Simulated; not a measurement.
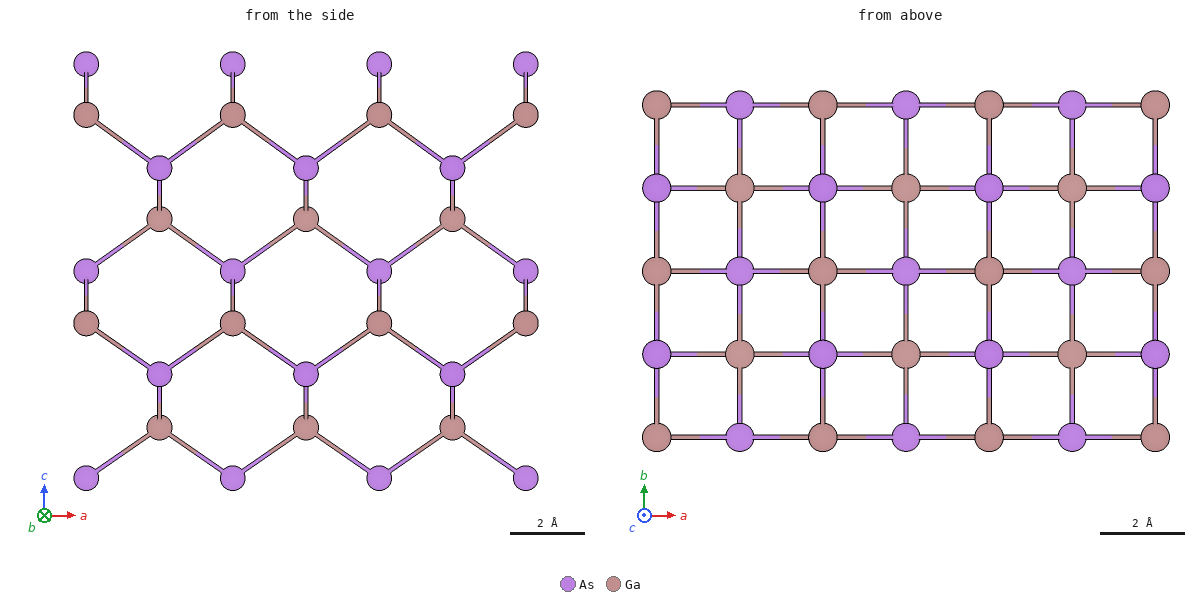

A ball-and-stick picture of a periodic slab, seen from the side and from above. The surface normal points up in side views; the vacuum is left out. 3×2 cells are drawn in the plane, with atoms at the edges repeated.

The cell holds 4 Ga, 5 As. The slab was cut from bulk GaAs (F-43m).

**What is exposed at the top and at the bottom?**

The top face ends in As, the bottom face in As. The two faces are alike.

**What height do the atoms span?**

About 11 Å from the lowest to the highest atom.

**What layers make up the slab, from top to bottom?**

Nine planes: As / Ga / As / Ga / As / Ga / As / Ga / As.

**Index the surface.**

(1 0 0).

The cell started as a structure based on an entry of the Crystallography Open Database, from which, or from its relaxed cell, a slab was cut. The atoms were relaxed in a fixed cell with the program, DFT PBEsol, scalar-relativistic, plane waves, PAW.

The PBEsol relaxation behind this (9 atoms in its input) took 8.5 min of wall time on one thread (processor not recorded). The program was a development build.
